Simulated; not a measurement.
System: K$_{2}$NaAlF$_{6}$.

```yaml
crystal:
  lattice:
    - [8.13195, 0.00000, 0.00000]
    - [0.00000, 8.13195, 0.00000]
    - [0.00000, 0.00000, 8.13195]
  atoms:
    - { symbol: K, position: [0.25000, 0.25000, 0.25000] }
    - { symbol: K, position: [0.75000, 0.75000, 0.25000] }
    - { symbol: K, position: [0.75000, 0.25000, 0.75000] }
    - { symbol: K, position: [0.25000, 0.75000, 0.75000] }
    - { symbol: K, position: [0.75000, 0.25000, 0.25000] }
    - { symbol: K, position: [0.25000, 0.75000, 0.25000] }
    - { symbol: K, position: [0.25000, 0.25000, 0.75000] }
    - { symbol: K, position: [0.75000, 0.75000, 0.75000] }
    - { symbol: Na, position: [0.50000, 0.00000, 0.00000] }
    - { symbol: Na, position: [0.00000, 0.50000, 0.00000] }
    - { symbol: Na, position: [0.00000, 0.00000, 0.50000] }
    - { symbol: Na, position: [0.50000, 0.50000, 0.50000] }
    - { symbol: Al, position: [0.00000, 0.00000, 0.00000] }
    - { symbol: Al, position: [0.50000, 0.50000, 0.00000] }
    - { symbol: Al, position: [0.50000, 0.00000, 0.50000] }
    - { symbol: Al, position: [0.00000, 0.50000, 0.50000] }
    - { symbol: F, position: [0.22250, 0.00000, 0.00000] }
    - { symbol: F, position: [0.72250, 0.50000, 0.00000] }
    - { symbol: F, position: [0.72250, 0.00000, 0.50000] }
    - { symbol: F, position: [0.22250, 0.50000, 0.50000] }
    - { symbol: F, position: [0.00000, 0.22250, 0.00000] }
    - { symbol: F, position: [0.50000, 0.72250, 0.00000] }
    - { symbol: F, position: [0.50000, 0.22250, 0.50000] }
    - { symbol: F, position: [0.00000, 0.72250, 0.50000] }
    - { symbol: F, position: [0.77750, 0.00000, 0.00000] }
    - { symbol: F, position: [0.27750, 0.50000, 0.00000] }
    - { symbol: F, position: [0.27750, 0.00000, 0.50000] }
    - { symbol: F, position: [0.77750, 0.50000, 0.50000] }
    - { symbol: F, position: [0.50000, 0.27750, 0.00000] }
    - { symbol: F, position: [0.00000, 0.77750, 0.00000] }
    - { symbol: F, position: [0.00000, 0.27750, 0.50000] }
    - { symbol: F, position: [0.50000, 0.77750, 0.50000] }
    - { symbol: F, position: [0.00000, 0.00000, 0.22250] }
    - { symbol: F, position: [0.50000, 0.50000, 0.22250] }
    - { symbol: F, position: [0.50000, 0.00000, 0.72250] }
    - { symbol: F, position: [0.00000, 0.50000, 0.72250] }
    - { symbol: F, position: [0.50000, 0.00000, 0.27750] }
    - { symbol: F, position: [0.00000, 0.50000, 0.27750] }
    - { symbol: F, position: [0.00000, 0.00000, 0.77750] }
    - { symbol: F, position: [0.50000, 0.50000, 0.77750] }
```

Space group Fm-3m; not relaxed (largest force 0.4 eV/Å); computed pressure about 3 GPa in this cell.

Method: DFT, PAW plane waves, PBE.

Question: Predict the electron localisation function between the atoms.

Answer: Al–F (1.81 Å): the ELF peaks at about 0.80 in the valence shell of F, 0.6 Å from its nucleus, and is about 0.75 at the midpoint.
Na–F (2.26 Å): the ELF is about 0.05 at the midpoint: a closed-shell, largely ionic contact.
K–F (2.88 Å): the ELF is about 0 at the midpoint: a largely ionic contact.

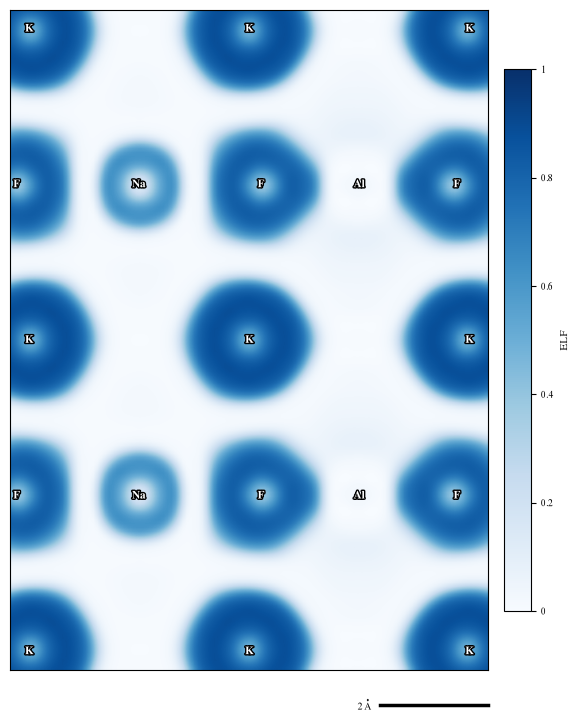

Computed electron localisation function on the (011) plane of the conventional cell. 

Core electrons are frozen (PAW), and the valence fields are smoothed inside the atomic spheres.

Time and hardware: the run behind this (10 atoms in its input) took 77 s of wall time on one thread (processor not recorded). The program was a development build.
